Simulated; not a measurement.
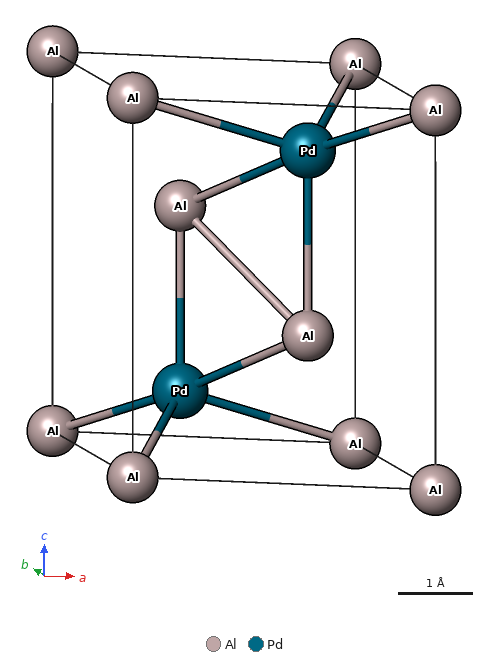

Phonons of crystalline Al3Pd2, space group P-3m1 (No. 164), at the zone centre. The picture is a ball-and-stick view of the cell of the calculation, seen slightly off an axis.

All numbers below come from an electronic-structure code, DFT PBE, scalar-relativistic, plane waves, PAW. Settings: plane-wave cutoff 420 eV; k-point mesh 12 × 12 × 8; occupations fermi dirac; smearing width 0.15 eV; no spin polarisation.

The frequencies depend somewhat on the k-mesh and the smearing.

Give the spectrum at this point.

The calculation's cell holds 5 atoms, so there are 12 optical modes, in 8 levels. The optical modes span 2E_g + 2A₁g + 2A₂u + 2E_u. No level is unstable.

```json
{"level": "1", "symmetry": "E_g", "frequency (cm⁻¹)": "137", "activity": "Raman-active"}
{"level": "2", "symmetry": "A₁g", "frequency (cm⁻¹)": "159", "activity": "Raman-active"}
{"level": "3", "symmetry": "A₂u", "frequency (cm⁻¹)": "160", "activity": "infrared-active"}
{"level": "4", "symmetry": "E_u", "frequency (cm⁻¹)": "189", "activity": "infrared-active"}
{"level": "5", "symmetry": "E_g", "frequency (cm⁻¹)": "245", "activity": "Raman-active"}
{"level": "6", "symmetry": "A₂u", "frequency (cm⁻¹)": "296", "activity": "infrared-active"}
{"level": "7", "symmetry": "E_u", "frequency (cm⁻¹)": "306", "activity": "infrared-active"}
{"level": "8", "symmetry": "A₁g", "frequency (cm⁻¹)": "326", "activity": "Raman-active"}
```

The crystal is a metal, so free carriers screen the infrared response.

The modes drawn as arrows (one member of each degenerate set), 6 of the levels:

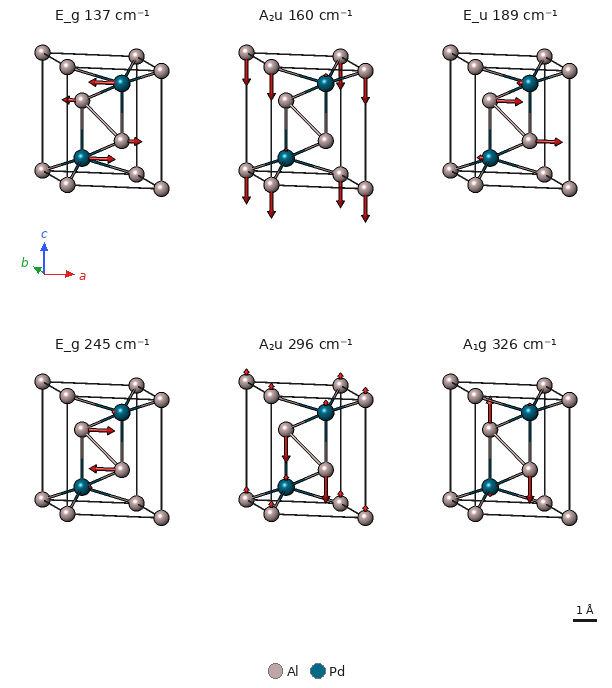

Timing: the PBE phonon run behind this needed 18 min of wall time on one thread of Arm Neoverse V1, with a peak memory of 1.6 GiB. The command was `dft run input.yaml --threads 1 --pin off --max-ram 2560MiB --backend cpu --events-out ev --progress --plain --runs-dir out`. The host was shared with other jobs. The program was a development build.
